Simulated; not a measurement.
# Geometry relaxation of Ti16Si (part 2 of 2)

Continued. System: Ti16Si (defect cell, 17 atoms in the cell). Method: DFT PBE, scalar-relativistic, plane waves, PAW, no spin polarisation; cutoff 420 eV, 4×4×4 k-mesh, Gaussian smearing of 0.1 eV. The structure derives from a Materials Project entry. It belongs to a series of runs on one base structure; here: Si on a Ti site beside a Ti vacancy, charge +0, atoms relaxed.

Geometry of the input (Å; fractional positions):
```
2.2898  -3.9660  5.6643
2.2898  3.9660  5.6643
-4.5795  0.0000  5.6643
Si 0.3333  0.3333  0.3333
Ti 0.6667  0.6667  0.6667
Ti 0.8333  0.8333  0.8333
Ti 1.0000  -0.0000  0.0000
Ti 0.1667  0.1667  0.1667
Ti 0.7500  0.4167  0.0833
Ti 0.9167  0.5833  0.2500
Ti 0.0833  0.7500  0.4167
Ti 0.2500  0.9167  0.5833
Ti 0.4167  0.0833  0.7500
Ti 0.5833  0.2500  0.9167
Ti 0.0833  0.4167  0.7500
Ti 0.2500  0.5833  0.9167
Ti 0.4167  0.7500  0.0833
Ti 0.5833  0.9167  0.2500
Ti 0.7500  0.0833  0.4167
Ti 0.9167  0.2500  0.5833
```

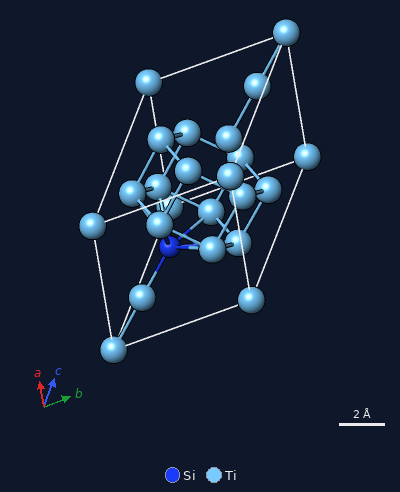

*The geometry at step 3 of the log (ball-and-stick view of the cell of the calculation, seen at an oblique angle).*

## Output, continued
```
  k-point 1: bands = ["-44.6154", "-44.5559", "-44.5219", "-44.4772", "-44.4247", "-44.3863", "-44.3729", "-44.3370", "-44.3295", "-44.3287", "-44.2902", "-44.2886", "-44.2749", "-44.2337", "-44.2211", "-44.1728", "-21.0619", "-21.0311", "-21.0128", "-20.9750", "-20.9706", "-20.9461", "-20.9321", "-20.9301", "-20.9077", "-20.8880", "-20.8857", "-20.8589", "-20.8523", "-20.8235", "-20.8192", "-20.8086", "-20.7884", "-20.7786", "-20.7457", "-20.7309", "-20.7153", "-20.7116", "-20.6832", "-20.6803", "-20.6575", "-20.6350", "-20.6332", "-20.6229", "-20.6009", "-20.5688", "-20.5472", "-20.5385", "-20.5223", "-20.5121", "-20.4625", "-20.4496", "-20.4350", "-20.4145", "-20.3781", "-20.3716", "-20.3631", "-20.3497", "-20.3329", "-20.2811", "-20.2681", "-20.2672", "-20.2344", "-20.1609", "4.2160", "7.2401", "8.3871", "8.6958", "8.8922", "9.2096", "9.5848", "9.8743", "9.8833", "9.9767", "10.0965", "10.3399", "10.4522", "10.4884", "10.5702", "10.7046", "10.7297", "10.8731", "10.9927", "11.0212", "11.0843", "11.2466", "11.2638", "11.3746", "11.4802", "11.4889", "11.6104", "11.6833", "11.7245", "11.7780", "11.9566", "11.9861", "12.1455", "12.1570", "12.2261", "12.4132", "12.4353", "12.5261", "12.5925", "12.6603", "12.6936", "12.8171", "12.8242", "12.9357", "13.0770", "13.1584", "13.2057", "13.2467", "13.2917", "13.3507", "13.3811", "13.4450", "13.4782", "13.5819"]
  k-point 2: bands = ["-44.6149", "-44.5554", "-44.5214", "-44.4769", "-44.4133", "-44.4064", "-44.3819", "-44.3242", "-44.3211", "-44.3116", "-44.3013", "-44.2960", "-44.2915", "-44.2266", "-44.2001", "-44.1883", "-21.0536", "-21.0266", "-21.0245", "-20.9888", "-20.9801", "-20.9578", "-20.9496", "-20.9422", "-20.9209", "-20.8880", "-20.8800", "-20.8545", "-20.8415", "-20.8189", "-20.7958", "-20.7938", "-20.7712", "-20.7487", "-20.7440", "-20.7199", "-20.7186", "-20.7048", "-20.6920", "-20.6901", "-20.6846", "-20.6613", "-20.6433", "-20.6305", "-20.6222", "-20.5695", "-20.5123", "-20.5021", "-20.5001", "-20.4873", "-20.4724", "-20.4328", "-20.4241", "-20.4116", "-20.4059", "-20.3785", "-20.3591", "-20.3443", "-20.3265", "-20.2940", "-20.2939", "-20.2856", "-20.2216", "-20.1753", "4.2594", "7.2223", "8.2801", "8.5751", "8.9352", "9.3170", "9.5489", "9.8541", "9.8710", "10.1965", "10.2754", "10.3130", "10.3455", "10.5165", "10.5256", "10.7141", "10.7240", "10.8271", "10.9575", "10.9599", "11.0439", "11.1373", "11.2337", "11.2786", "11.4282", "11.4965", "11.6324", "11.6388", "11.7397", "11.8085", "11.9098", "11.9347", "12.0392", "12.0675", "12.2117", "12.3624", "12.3891", "12.6012", "12.6472", "12.7775", "12.8591", "12.8899", "12.9379", "12.9562", "13.0223", "13.0818", "13.1577", "13.2130", "13.3051", "13.3401", "13.4009", "13.4125", "13.4927", "13.5389"]
  k-point 9: bands = ["-44.6144", "-44.5546", "-44.5231", "-44.4779", "-44.4221", "-44.3862", "-44.3780", "-44.3403", "-44.3341", "-44.3287", "-44.2893", "-44.2835", "-44.2707", "-44.2297", "-44.2210", "-44.1771", "-21.0723", "-21.0403", "-21.0201", "-20.9723", "-20.9654", "-20.9440", "-20.9295", "-20.9274", "-20.9179", "-20.8907", "-20.8760", "-20.8594", "-20.8316", "-20.8233", "-20.8123", "-20.7990", "-20.7919", "-20.7743", "-20.7567", "-20.7359", "-20.7228", "-20.6899", "-20.6888", "-20.6791", "-20.6690", "-20.6591", "-20.6044", "-20.6015", "-20.5998", "-20.5945", "-20.5620", "-20.5330", "-20.5301", "-20.4887", "-20.4496", "-20.4480", "-20.4355", "-20.4160", "-20.4007", "-20.3750", "-20.3619", "-20.3505", "-20.3336", "-20.2864", "-20.2663", "-20.2635", "-20.2344", "-20.1605", "4.2797", "7.6410", "7.9633", "8.4639", "8.5624", "9.0178", "9.6208", "9.7558", "9.8678", "10.0233", "10.2428", "10.2555", "10.4145", "10.5409", "10.6168", "10.8708", "10.9093", "10.9998", "11.0034", "11.1338", "11.1862", "11.2410", "11.2766", "11.3173", "11.4026", "11.4207", "11.5575", "11.6203", "11.7534", "11.9263", "11.9732", "12.0037", "12.0070", "12.1747", "12.2141", "12.3450", "12.3714", "12.4606", "12.5313", "12.6537", "12.7047", "12.8708", "12.9862", "13.1103", "13.2101", "13.2611", "13.3217", "13.3395", "13.3641", "13.4241", "13.4922", "13.4990", "13.5967", "13.6434"]
--- Relaxed structure (5 steps of the walk, 5 accepted, 0 SCFs on fresh bases) ---
  F+E_penalty+E_count = -40628.58420224 eV   max|allowed force component| = 4.757e-3 eV/Å
  atoms:
    - { symbol: Si, position: [0.32655467309778247, 0.32655467309778247, 0.32655467309778247] }
    - { symbol: Ti, position: [0.6671223010796957, 0.6671223010796957, 0.6671223010796957] }
    - { symbol: Ti, position: [0.832595306195097, 0.832595306195097, 0.832595306195097] }
    - { symbol: Ti, position: [1.0009388253655955, 0.0009388253655956968, 0.0009388253655957524] }
    - { symbol: Ti, position: [0.16597519773234504, 0.16597519773234504, 0.16597519773234504] }
    - { symbol: Ti, position: [0.7493766078280425, 0.4167583788969771, 0.08200261490247379] }
    - { symbol: Ti, position: [0.9257566290023261, 0.5816111616141683, 0.24790145602075414] }
    - { symbol: Ti, position: [0.08200261490247385, 0.7493766078280425, 0.416758378896977] }
    - { symbol: Ti, position: [0.24790145602075392, 0.925756629002326, 0.5816111616141683] }
    - { symbol: Ti, position: [0.416758378896977, 0.08200261490247379, 0.7493766078280426] }
    - { symbol: Ti, position: [0.5816111616141681, 0.24790145602075397, 0.925756629002326] }
    - { symbol: Ti, position: [0.08200261490247379, 0.416758378896977, 0.7493766078280426] }
    - { symbol: Ti, position: [0.24790145602075397, 0.5816111616141681, 0.925756629002326] }
    - { symbol: Ti, position: [0.4167583788969771, 0.7493766078280425, 0.08200261490247379] }
    - { symbol: Ti, position: [0.5816111616141683, 0.9257566290023261, 0.24790145602075414] }
    - { symbol: Ti, position: [0.7493766078280425, 0.08200261490247385, 0.416758378896977] }
    - { symbol: Ti, position: [0.925756629002326, 0.24790145602075392, 0.5816111616141683] }
```

## Trajectory as extended XYZ (Å, eV, eV/Å), 5 frames, from step=1 to step=5
```
17
Lattice="2.2898 -3.9660 5.6643 2.2898 3.9660 5.6643 -4.5795 0.0000 5.6643" Properties=species:S:1:pos:R:3:forces:R:3 step=1 energy=-40628.46810
Si    0.0000    0.0000    5.6643    0.0000   0.0000  -0.3087
Ti    0.0000    0.0000   11.3287    0.0000   0.0000   0.1120
Ti    0.0000    0.0000   14.1609    0.0000   0.0000  -0.0682
Ti    2.2898   -3.9660    5.6643    0.0000   0.0000   0.1532
Ti    0.0000    0.0000    2.8322    0.0000   0.0000   0.0531
Ti    2.2898   -1.3220    7.0804    0.0336   0.0280  -0.2181
Ti    2.2898   -1.3220    9.9126    0.2503  -0.3445   0.2279
Ti    0.0000    2.6440    7.0804   -0.0410   0.0151  -0.2181
Ti    0.0000    2.6440    9.9126    0.1732   0.3891   0.2279
Ti   -2.2898   -1.3220    7.0804    0.0074  -0.0431  -0.2181
Ti   -2.2898   -1.3220    9.9126   -0.4235  -0.0445   0.2279
Ti   -2.2898    1.3220    7.0804    0.0074   0.0431  -0.2181
Ti   -2.2898    1.3220    9.9126   -0.4235   0.0445   0.2279
Ti    2.2898    1.3220    7.0804    0.0336  -0.0280  -0.2181
Ti    2.2898    1.3220    9.9126    0.2503   0.3445   0.2279
Ti    0.0000   -2.6440    7.0804   -0.0410  -0.0151  -0.2181
Ti    0.0000   -2.6440    9.9126    0.1732  -0.3891   0.2279
17
Lattice="2.2898 -3.9660 5.6643 2.2898 3.9660 5.6643 -4.5795 0.0000 5.6643" Properties=species:S:1:pos:R:3:forces:R:3 step=2 energy=-40628.53341
Si    0.0000    0.0000    5.5772    0.0000   0.0000  -0.1032
Ti    0.0000    0.0000   11.3505    0.0000   0.0000  -0.0823
Ti    0.0000    0.0000   14.1620    0.0000   0.0000  -0.0601
Ti    2.2898   -3.9660    5.7049    0.0000   0.0000  -0.2187
Ti    0.0000    0.0000    2.8226    0.0000   0.0000   0.0624
Ti    2.2917   -1.3187    7.0382    0.0351   0.0005   0.3147
Ti    2.3159   -1.3542    9.9603   -0.0050  -0.0787  -0.2477
Ti   -0.0038    2.6440    7.0382   -0.0180   0.0301   0.3147
Ti    0.0148    2.6827    9.9603    0.0706   0.0350  -0.2477
Ti   -2.2879   -1.3253    7.0382   -0.0171  -0.0306   0.3147
Ti   -2.3307   -1.3286    9.9603   -0.0656   0.0437  -0.2477
Ti   -2.2879    1.3253    7.0382   -0.0171   0.0306   0.3147
Ti   -2.3307    1.3286    9.9603   -0.0656  -0.0437  -0.2477
Ti    2.2917    1.3187    7.0382    0.0351  -0.0005   0.3147
Ti    2.3159    1.3542    9.9603   -0.0050   0.0787  -0.2477
Ti   -0.0038   -2.6440    7.0382   -0.0180  -0.0301   0.3147
Ti    0.0148   -2.6827    9.9603    0.0706  -0.0350  -0.2477
17
Lattice="2.2898 -3.9660 5.6643 2.2898 3.9660 5.6643 -4.5795 0.0000 5.6643" Properties=species:S:1:pos:R:3:forces:R:3 step=3 energy=-40628.58045
Si    0.0000    0.0000    5.5385    0.0000   0.0000   0.0466
Ti    0.0000    0.0000   11.3396    0.0000   0.0000   0.0030
Ti    0.0000    0.0000   14.1510    0.0000   0.0000   0.0049
Ti    2.2898   -3.9660    5.6797    0.0000   0.0000   0.0117
Ti    0.0000    0.0000    2.8158    0.0000   0.0000   0.0166
Ti    2.2927   -1.3191    7.0669    0.0214  -0.0013   0.0357
Ti    2.3138   -1.3562    9.9471    0.0261  -0.0807  -0.0495
Ti   -0.0040    2.6451    7.0669   -0.0096   0.0191   0.0357
Ti    0.0176    2.6819    9.9471    0.0569   0.0630  -0.0495
Ti   -2.2887   -1.3260    7.0669   -0.0118  -0.0179   0.0357
Ti   -2.3314   -1.3257    9.9471   -0.0830   0.0177  -0.0495
Ti   -2.2887    1.3260    7.0669   -0.0118   0.0179   0.0357
Ti   -2.3314    1.3257    9.9471   -0.0830  -0.0177  -0.0495
Ti    2.2927    1.3191    7.0669    0.0214   0.0013   0.0357
Ti    2.3138    1.3562    9.9471    0.0261   0.0807  -0.0495
Ti   -0.0040   -2.6451    7.0669   -0.0096  -0.0191   0.0357
Ti    0.0176   -2.6819    9.9471    0.0569  -0.0630  -0.0495
17
Lattice="2.2898 -3.9660 5.6643 2.2898 3.9660 5.6643 -4.5795 0.0000 5.6643" Properties=species:S:1:pos:R:3:forces:R:3 step=4 energy=-40628.58408
Si    0.0000    0.0000    5.5482    0.0000   0.0000  -0.0040
Ti    0.0000    0.0000   11.3381    0.0000   0.0000  -0.0087
Ti    0.0000    0.0000   14.1499    0.0000   0.0000  -0.0082
Ti    2.2898   -3.9660    5.6807    0.0000   0.0000  -0.0061
Ti    0.0000    0.0000    2.8168    0.0000   0.0000   0.0269
Ti    2.2953   -1.3187    7.0699   -0.0054  -0.0034   0.0009
Ti    2.3177   -1.3655    9.9426   -0.0134   0.0057  -0.0009
Ti   -0.0056    2.6471    7.0699    0.0056  -0.0030   0.0009
Ti    0.0237    2.6900    9.9426    0.0018  -0.0144  -0.0009
Ti   -2.2897   -1.3284    7.0699   -0.0002   0.0064   0.0009
Ti   -2.3414   -1.3244    9.9426    0.0116   0.0087  -0.0009
Ti   -2.2897    1.3284    7.0699   -0.0002  -0.0064   0.0009
Ti   -2.3414    1.3244    9.9426    0.0116  -0.0087  -0.0009
Ti    2.2953    1.3187    7.0699   -0.0054   0.0034   0.0009
Ti    2.3177    1.3655    9.9426   -0.0134  -0.0057  -0.0009
Ti   -0.0056   -2.6471    7.0699    0.0056   0.0030   0.0009
Ti    0.0237   -2.6900    9.9426    0.0018   0.0144  -0.0009
17
Lattice="2.2898 -3.9660 5.6643 2.2898 3.9660 5.6643 -4.5795 0.0000 5.6643" Properties=species:S:1:pos:R:3:forces:R:3 step=5 energy=-40628.58420
Si    0.0000    0.0000    5.5492    0.0000   0.0000   0.0013
Ti    0.0000    0.0000   11.3364    0.0000   0.0000   0.0029
Ti    0.0000    0.0000   14.1483    0.0000   0.0000   0.0007
Ti    2.2898   -3.9660    5.6803    0.0000   0.0000   0.0014
Ti    0.0000    0.0000    2.8204    0.0000   0.0000  -0.0048
Ti    2.2946   -1.3192    7.0699    0.0003   0.0005   0.0000
Ti    2.3162   -1.3649    9.9425    0.0023  -0.0010  -0.0003
Ti   -0.0049    2.6468    7.0699   -0.0006   0.0001   0.0000
Ti    0.0239    2.6884    9.9425   -0.0003   0.0025  -0.0003
Ti   -2.2898   -1.3276    7.0699    0.0003  -0.0005   0.0000
Ti   -2.3401   -1.3235    9.9425   -0.0020  -0.0015  -0.0003
Ti   -2.2898    1.3276    7.0699    0.0003   0.0005   0.0000
Ti   -2.3401    1.3235    9.9425   -0.0020   0.0015  -0.0003
Ti    2.2946    1.3192    7.0699    0.0003  -0.0005   0.0000
Ti    2.3162    1.3649    9.9425    0.0023   0.0010  -0.0003
Ti   -0.0049   -2.6468    7.0699   -0.0006  -0.0001   0.0000
Ti    0.0239   -2.6884    9.9425   -0.0003  -0.0025  -0.0003
```

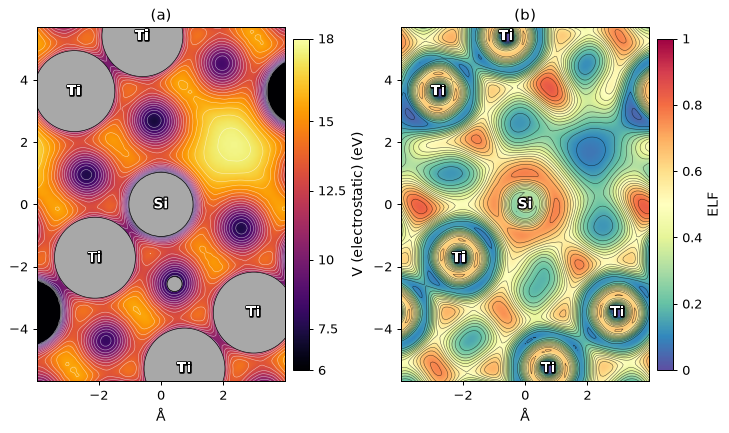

*(a) electrostatic potential (local pseudopotential plus Hartree) felt by an electron; (b) ELF on the (101̄) plane of the calculation cell. Grey discs, where drawn, cover atomic cores.*

Atoms in the plane: Si and Ti. Ti–Si (2.73 Å): the ELF is about 0.35 at the midpoint. Ti–Ti (2.81 Å): the ELF is about 0.15 at the midpoint (no shared electron pair). Ti–Ti (2.86 Å): the ELF is about 0.20 at the midpoint; no localised pair between them.The strong features right at Ti lie inside the PAW spheres (semicore, d or f shells) and say nothing about bonding. Outside the cores the potential energy rises away from the atoms and is highest about 2.7 Å from the nearest atoms; outside the discs it spans about 11 eV, and its zero is arbitrary. The plotted fields are those of the smooth pseudo-waves, so they aren't physical inside the PAW spheres.

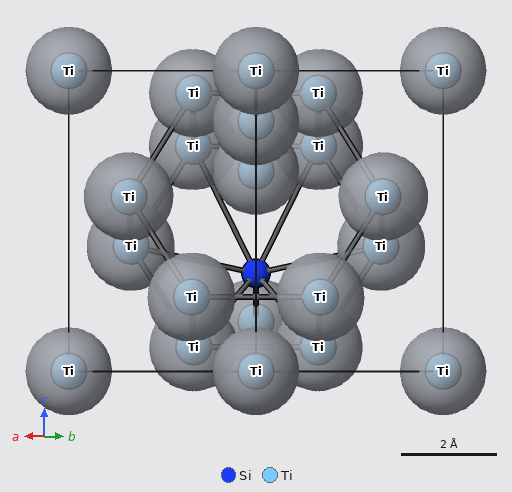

*Isosurface of the valence pseudo-density at 0.5 e/Å³ (grey), seen along [110]. Sticks mark near contacts. The outline is the calculation cell.*

At this value the density breaks into separate islands; it holds about 75 % of the electrons treated as valence (semicore included). It is pinched off along the Ti–Ti (2.56 Å), Ti–Si (2.73 Å), Ti–Ti (2.64 Å) and Ti–Ti (2.73 Å) contacts. On the grid the lowest density along these lines, outside the cores, is 0.28 e/Å³ (Ti–Ti, 2.56 Å), 0.24 e/Å³ (Ti–Si, 2.73 Å), 0.22 e/Å³ (Ti–Ti, 2.64 Å) and 0.19 e/Å³ (Ti–Ti, 2.73 Å).

## Key numbers

```json
{"quantity": "outcome", "value": "converged"}
{"quantity": "electrons treated", "value": "196"}
{"quantity": "free energy", "value": "−40628.5842 eV"}
{"quantity": "Fermi energy", "value": "12.172 eV"}
{"quantity": "gap on the k-point mesh", "value": "none (metallic)"}
{"quantity": "final volume", "value": "308.63 Å³"}
{"quantity": "largest force (length of the vector) at the end", "value": "0.005 eV/Å"}
{"quantity": "hardware", "value": "4 threads of AMD EPYC (Zen 5), 32 GiB of memory available, shared host"}
{"quantity": "wall time", "value": "19 s (CPU time 75 s)"}
{"quantity": "peak memory", "value": "1.1 GiB"}
```
